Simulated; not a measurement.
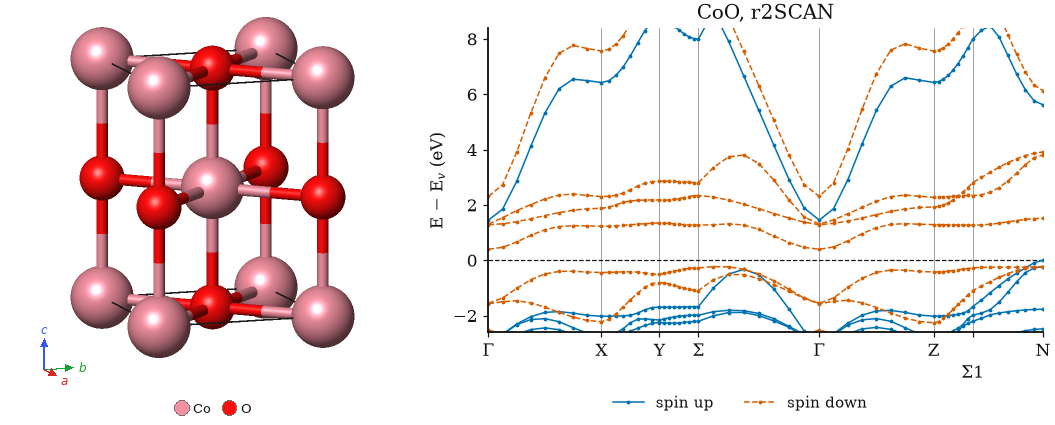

Band structure, beside the structure. Energies are counted from the top of the valence band. The path runs straight from each named point to the next.

The material is CoO, space group I4/mmm, 2 atoms in the primitive cell; a = 3.016 Å, c = 4.214 Å (tetragonal axes).

Computed with an electronic-structure code: r2SCAN, all-electron LAPW, collinear spin, ferromagnetic start, no spin-orbit coupling, 9×9×9 k mesh, Fermi-Dirac smearing of 0.05 eV.

> Is there a gap? Give its size, its kind and where the band edges lie.

A semiconductor. The gap along this path is 0.40 eV and indirect, from the valence-band top at N to the conduction-band bottom at Γ; the smallest direct gap within one spin is 1.52 eV, between Σ and Γ. The top filled level has spin up and the bottom empty one spin down.

The run ends ferromagnetic, with 3.00 μB a cell. A cell with one magnetic atom can't hold antiferromagnetic order, which such compounds often take. LDA, GGA and most meta-GGA functionals understate gaps. In reduced coordinates of the cell that was run, X is (0, 0, 0.5), Y is (−0.256, 0.256, 0.5), Σ is (−0.378, 0.378, 0.378), Z is (0.5, 0.5, −0.5), Σ1 is (0.378, 0.622, −0.378) and N is (0, 0.5, 0).

A run of the r2SCAN band structure behind this (2 atoms in its input) took 8.6 min on 2 threads of Arm Neoverse V1, with a peak memory of 1.2 GiB. Launch command: `dft run input.yaml --threads 2 --pin off --max-ram 6144MiB --backend cpu --events-out ev --progress --plain --runs-dir out`. The host was shared, so the time is rough. The program was a development build.
